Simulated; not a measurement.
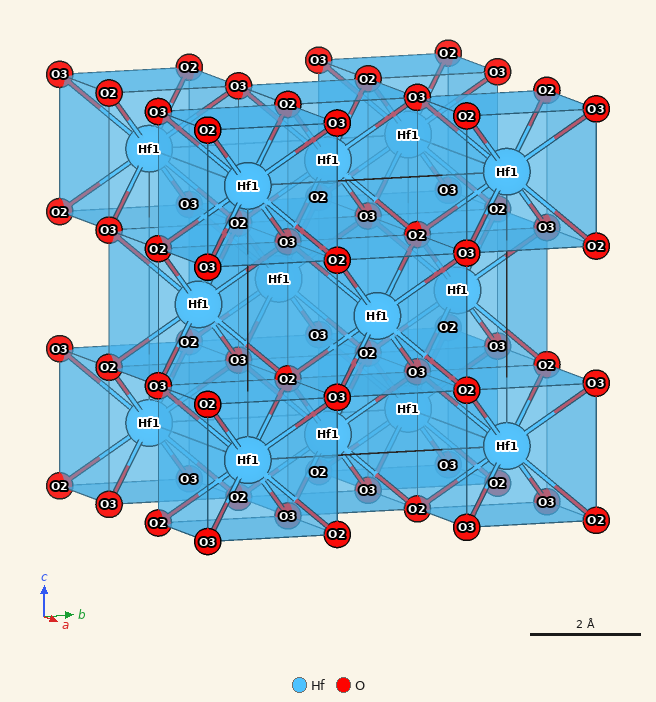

The structure (polyhedral view of the cell 4 times as large as that of the calculation, set on its symmetry axes, seen slightly off an axis; polyhedra are completed across the faces of the cell; atoms are numbered from 1 in the order of the input).

# What a change does: single-point calculation on HfO2

System: HfO2 (Fm-3m, 3 atoms in the cell).
Method of run 1: Kohn-Sham DFT of a periodic cell, r2SCAN, built-in PAW, no spin polarisation.

The structure derives from an entry of the Crystallography Open Database. Text and figures count atoms from 1; the logs count them from 0 in places.

Input, run 1:
```yaml
crystal:
  lattice:
    - [0.0, 2.522934952, 2.522934952]
    - [2.522934952, 0.0, 2.522934952]
    - [2.522934952, 2.522934952, 0.0]
  atoms:
    - { symbol: Hf, position: [0.0, 0.0, 0.0] }
    - { symbol: O, position: [0.75, 0.75, 0.75] }
    - { symbol: O, position: [0.25, 0.25, 0.25] }
hamiltonian:
  xc: r2scan
  pseudopotentials: { kind: paw }
kpoints:
  mp_grid: { grid: [9, 9, 9] }
scf:
  occupations: { method: fermi_dirac, width: 0.05 }
output:
  forces: true
  stress: true
  eigenvalues: true
```

Launched with:
```bash
dft run input.yaml --threads 2 --pin off --max-ram 5632MiB --backend cpu --events-out ev --progress --plain --runs-dir out
```

Hardware: 2 threads of AMD EPYC (Zen 3), 192 GiB of memory available, shared host.

Output, shortened to warnings, some set-up lines, iterations and results (run 1):
```
Basis set: ecut = 500 eV, 869 PW (Γ), exchange–correlation on 108×108×108 points (64 copies of the dense FFT grid, shifted against one another)
Symmetry: 48 space group operations
k-points: 35 of 729
Initial density: superposition of atomic densities (neutral atoms: chi_scale 0, normalization atom), corrected by the library's trained network
[...]
SCF iter   1: F=—  HF=-16876.125968 eV  |F-HF|=—  |Δ(HF+E_count)|=         —  Δρ=1.18e-2  dr2=4.03e-2  dr2_τ=2.29e-1  ethr=1.77e-3  ⟨swp⟩=5.1  Hψ=3002  notcnv=0
SCF iter   2: F=—  HF=-16876.188761 eV  |F-HF|=—  |Δ(HF+E_count)|=   6.28e-2  Δρ=6.03e-3  dr2=3.44e-3  dr2_τ=2.40e-3  ethr=1.06e-4  ⟨swp⟩=2.1  Hψ=1892  notcnv=0
SCF iter   3: F=—  HF=-16876.188887 eV  |F-HF|=—  |Δ(HF+E_count)|=   1.26e-4  Δρ=2.50e-3  dr2=8.75e-4  dr2_τ=1.33e-4  ethr=9.06e-6  ⟨swp⟩=2.0  Hψ=1325  notcnv=0
SCF iter   4: F=—  HF=-16876.189145 eV  |F-HF|=—  |Δ(HF+E_count)|=   2.58e-4  Δρ=1.22e-3  dr2=2.96e-4  dr2_τ=5.18e-5  ethr=2.30e-6  ⟨swp⟩=2.0  Hψ=1404  notcnv=0
SCF iter   5: F=—  HF=-16876.189051 eV  |F-HF|=—  |Δ(HF+E_count)|=   9.40e-5  Δρ=2.56e-4  dr2=1.78e-5  dr2_τ=1.44e-6  ethr=7.79e-7  ⟨swp⟩=2.0  Hψ=1264  notcnv=0
SCF iter   6: F=—  HF=-16876.189043 eV  |F-HF|=—  |Δ(HF+E_count)|=   8.57e-6  Δρ=7.82e-5  dr2=1.81e-6  dr2_τ=1.68e-7  ethr=4.70e-8  ⟨swp⟩=2.0  Hψ=1316  notcnv=0
SCF iter   7: F=-16876.189042 eV  HF=-16876.189042 eV  |F-HF|=2.00e-8  |Δ(HF+E_count)|=   2.05e-7  Δρ=1.39e-5  dr2=4.44e-8  dr2_τ=3.52e-9  ethr=2.63e-10  ⟨swp⟩=3.3  Hψ=3382  …
SCF 1 converged in 7 iterations: F = -16876.189042 eV  dr2 = 4.44e-8
SCF converged after 7 iterations
Free energy (F): -16876.189042 eV
Harris-Foulkes:  -16876.189042 eV  (|F-HF|=2.00e-8)
Internal energy: -16876.189042 eV  (E = F + TS)
E sigma→0 (E₀):  -16876.189042 eV
Fermi energy:    18.163548 eV
--- Per-component energies (eV) ---
  E_band       = 37.083626
  E_kinetic    = 775.672925
  E_local      = -5696.693695  (includes V_loc(G=0)·N_el)
  E_nonlocal   = -1152.420977
  E_hartree    = 2619.015519
  E_xc         = -431.325094
  E_vxc        = -505.622299  (∫ρ·V_xc dr)
  E_paw        = -7271.291650  (= ΣΔE_a)
  E_vpaw       = 1350.578396  (= ΣTr[D̂ρ^β])
  E_aug_tail   = 0.002195  (compensation charges beyond the density's cutoff)
  E_vtau       = 27.531396  (kinetic-family band-sum trace: ∫τ·v_τ [+ j·A + Jᵃ·Aᵃ] dr)
  E_ewald      = -5719.405904
  E_core_change = 0.257640  (= ΣΔE_core)
  E_smearing   = -0.000000  (= −TS)
  E_closure    = -0.000000  (closes the sum)
  Σ components = -16876.189042   (vs F -16876.189042, Δ=0.00e0)
--- Forces (eV/Å), atoms counted from 1 ---
  atom   1  Hf    -0.00000000     0.00000000     0.00000000
  atom   2  O      0.00000000     0.00000000     0.00000000
  atom   3  O      0.00000000    -0.00000000     0.00000000
  max |Σ_I F_I| component: 2.31e-18 eV/Å
--- Stress (GPa, compression-positive) ---
        2.056565       0.000000       0.000000
        0.000000       2.056565       0.000000
       -0.000000       0.000000       2.056565
  P = ⅓ Tr σ = 2.0566 GPa (20.566 kbar)
```

For run 2 the input was changed thus:
```diff
-    - [0.0, 2.522934952, 2.522934952]
-    - [2.522934952, 0.0, 2.522934952]
-    - [2.522934952, 2.522934952, 0.0]
+    - [0.0, 2.5744375797, 2.5744375797]
+    - [2.5744375797, 0.0, 2.5744375797]
+    - [2.5744375797, 2.5744375797, 0.0]
```

What does this change do to the results?

With the same functional and potentials, run 2 lies 24.3 meV per atom higher. The gap on the mesh goes from 4.44 to 4.26 eV. The pressure goes from 2.06 to −12.88 GPa. The volume per atom goes from 10.71 to 11.38 Å³. The cell is scaled evenly with the atoms at fixed fractional positions, so −ΔP/Δ ln V estimates the bulk modulus midway between the two volumes: about 250 GPa. The number of SCF iterations is the same. The plane waves at Γ go from 869 to 893.

Output, shortened to warnings, some set-up lines, iterations and results (run 2):
```
Basis set: ecut = 500 eV, 893 PW (Γ), exchange–correlation on 108×108×108 points (64 copies of the dense FFT grid, shifted against one another)
Symmetry: 48 space group operations
k-points: 35 of 729
Initial density: superposition of atomic densities (neutral atoms: chi_scale 0, normalization atom), corrected by the library's trained network
[...]
SCF iter   1: F=—  HF=-16876.062868 eV  |F-HF|=—  |Δ(HF+E_count)|=         —  Δρ=1.18e-2  dr2=4.55e-2  dr2_τ=2.15e-1  ethr=1.77e-3  ⟨swp⟩=4.7  Hψ=2957  notcnv=0
SCF iter   2: F=—  HF=-16876.115848 eV  |F-HF|=—  |Δ(HF+E_count)|=   5.30e-2  Δρ=6.68e-3  dr2=5.19e-3  dr2_τ=3.05e-3  ethr=1.20e-4  ⟨swp⟩=2.1  Hψ=1892  notcnv=0
SCF iter   3: F=—  HF=-16876.115929 eV  |F-HF|=—  |Δ(HF+E_count)|=   8.16e-5  Δρ=2.42e-3  dr2=1.15e-3  dr2_τ=1.52e-4  ethr=1.37e-5  ⟨swp⟩=2.0  Hψ=1409  notcnv=0
SCF iter   4: F=—  HF=-16876.116362 eV  |F-HF|=—  |Δ(HF+E_count)|=   4.33e-4  Δρ=1.49e-3  dr2=4.34e-4  dr2_τ=1.00e-4  ethr=3.02e-6  ⟨swp⟩=2.0  Hψ=1435  notcnv=0
SCF iter   5: F=—  HF=-16876.116223 eV  |F-HF|=—  |Δ(HF+E_count)|=   1.40e-4  Δρ=2.68e-4  dr2=1.92e-5  dr2_τ=1.89e-6  ethr=1.14e-6  ⟨swp⟩=2.0  Hψ=1465  notcnv=0
SCF iter   6: F=—  HF=-16876.116219 eV  |F-HF|=—  |Δ(HF+E_count)|=   3.38e-6  Δρ=6.52e-5  dr2=1.22e-6  dr2_τ=1.01e-7  ethr=5.07e-8  ⟨swp⟩=2.0  Hψ=1277  notcnv=0
SCF iter   7: F=-16876.116219 eV  HF=-16876.116219 eV  |F-HF|=5.10e-9  |Δ(HF+E_count)|=   4.69e-8  Δρ=7.58e-6  dr2=5.18e-9  dr2_τ=3.57e-9  ethr=2.63e-10  ⟨swp⟩=3.7  Hψ=3567  …
SCF 1 converged in 7 iterations: F = -16876.116219 eV  dr2 = 5.18e-9
SCF converged after 7 iterations
Free energy (F): -16876.116219 eV
Harris-Foulkes:  -16876.116219 eV  (|F-HF|=5.10e-9)
Internal energy: -16876.116219 eV  (E = F + TS)
E sigma→0 (E₀):  -16876.116219 eV
Fermi energy:    16.865620 eV
--- Per-component energies (eV) ---
  E_band       = -12.870468
  E_kinetic    = 769.934441
  E_local      = -5870.111279  (includes V_loc(G=0)·N_el)
  E_nonlocal   = -1153.350709
  E_hartree    = 2681.721085
  E_xc         = -429.743822
  E_vxc        = -503.498214  (∫ρ·V_xc dr)
  E_paw        = -7269.838815  (= ΣΔE_a)
  E_vpaw       = 1353.149641  (= ΣTr[D̂ρ^β])
  E_aug_tail   = 0.002198  (compensation charges beyond the density's cutoff)
  E_vtau       = 27.558088  (kinetic-family band-sum trace: ∫τ·v_τ [+ j·A + Jᵃ·Aᵃ] dr)
  E_ewald      = -5604.986958
  E_core_change = 0.257640  (= ΣΔE_core)
  E_smearing   = -0.000000  (= −TS)
  E_closure    = 0.000000  (closes the sum)
  Σ components = -16876.116219   (vs F -16876.116219, Δ=0.00e0)
--- Forces (eV/Å), atoms counted from 1 ---
  atom   1  Hf     0.00000000    -0.00000000    -0.00000000
  atom   2  O      0.00000000     0.00000000    -0.00000000
  atom   3  O     -0.00000000     0.00000000    -0.00000000
  max |Σ_I F_I| component: 6.94e-18 eV/Å
--- Stress (GPa, compression-positive) ---
      -12.883799       0.000000       0.000000
       -0.000000     -12.883799       0.000000
       -0.000000      -0.000000     -12.883799
  P = ⅓ Tr σ = -12.8838 GPa (-128.838 kbar)
```

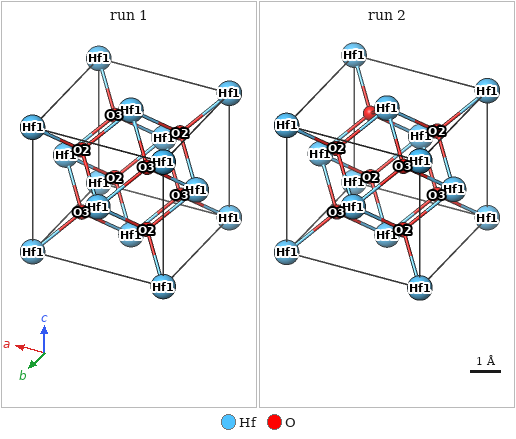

The two input geometries at one scale (ball-and-stick view of the cell 4 times as large as that of the calculation, set on its symmetry axes, seen at an oblique angle). The atoms keep their places relative to the cell (all moves are under 0.005 Å). Cell: a = b = c 5.046 → 5.149 Å (+2.0 %). Volume +6.3 %. Among the contacts that change: Hf1–O2 2.185 → 2.230 Å.

The two runs side by side:

```csv
quantity,run 1,run 2
outcome,converged,converged
free energy per atom (eV),−5625.3963,−5625.3721
gap on the mesh (eV),4.44,4.26
pressure (GPa),2.06,−12.88
volume per atom (Å³),10.71,11.38
largest force (eV/Å),0.000,0.000
SCF iterations,7,7
irreducible k-points,35,35
plane waves at Γ,869,893
wall time (shared host),2.4 s,2.2 s
```

For both runs: Spin–orbit coupling is left out, which matters for Hf. For run 2: The cell is under a tension of 12.9 GPa at this level, so it is not at its volume of zero pressure.
